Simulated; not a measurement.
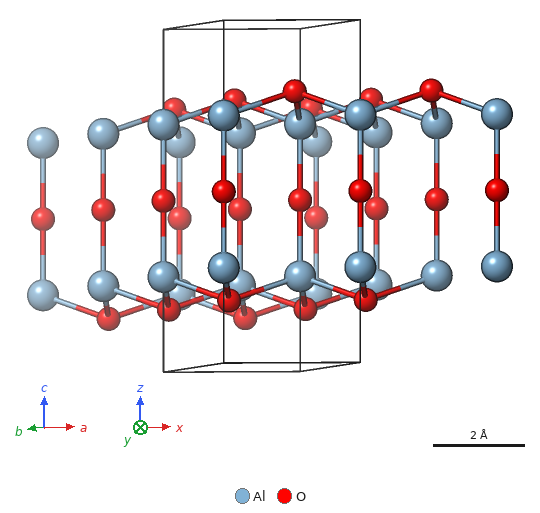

A scan of crystalline Al2O3 (P-3m1): O5 (one in each cell of 5 atoms) is moved over the plane of the Cartesian directions x and z, all else fixed. The picture shows the reference cell. A ball-and-stick model of the cell of the calculation, repeated 2 × 3 × 1 with one cell outlined, seen nearly along the normal of the scanned plane.

Method: DFT r2SCAN, scalar-relativistic, plane waves, PAW. Set-up: plane-wave cutoff 500 eV; k-point mesh 12 × 12 × 4; occupations gaussian; smearing width 0.05 eV; no spin polarisation. Energies (free energies at the smearing named) are counted from the cell as listed in its source, which wasn't relaxed.

```
Al O
1.0
     3.01748    0.00000    0.00000
    -1.50874    2.61322    0.00000
     0.00000    0.00000    7.57464
Al O
2 3
Cartesian
  0.0000 0.0000 2.1054
  0.0000 0.0000 5.4693
  0.0000 1.7421 1.5108
  1.5087 0.8711 6.0638
  0.0000 0.0000 3.7873
```

What energies does the calculation give on a grid with rows −0.60, −0.30, 0.00, 0.30, 0.60 and columns −0.60, −0.30, 0.00, 0.30, 0.60 (displacement along x (Å); displacement along z (Å))?

Answer. Rows: displacement along x (Å); columns: displacement along z (Å); values in eV/cell.

```tsv
	−0.60	−0.30	0.00	0.30	0.60
−0.60	10.45	2.08	0.35	2.08	10.45
−0.30	17.35	2.73	0.06	2.73	17.35
0.00	21.03	3.12	0.00	3.12	21.03
0.30	17.35	2.73	0.06	2.73	17.35
0.60	10.45	2.08	0.35	2.08	10.45
```

In pairs of (displacement along x (Å); displacement along z (Å)): the lowest computed point lies at (0.00, 0.00) (0.00 eV/cell), the highest at (0.00, −0.60), (0.00, 0.60) (21.03 eV/cell).  Over the ranges scanned the energy rises more along the second axis, the displacement along z.

Limits of the set-up: without a dispersion correction the spacing of layers or molecules that only dispersion holds together is unreliable.

Time and hardware: 9 of the runs behind this (r2SCAN single point; inputs of 5 atoms) took 5 to 60 s of wall time each (median 31 s), on one thread of virtual AMD Turin (Zen 5). Launch command: `dft run input.yaml --threads 1 --pin off --max-ram 2560MiB --backend cpu --events-out ev --progress --plain --runs-dir out`. The hosts were shared, so the times are rough. The program was a development build.
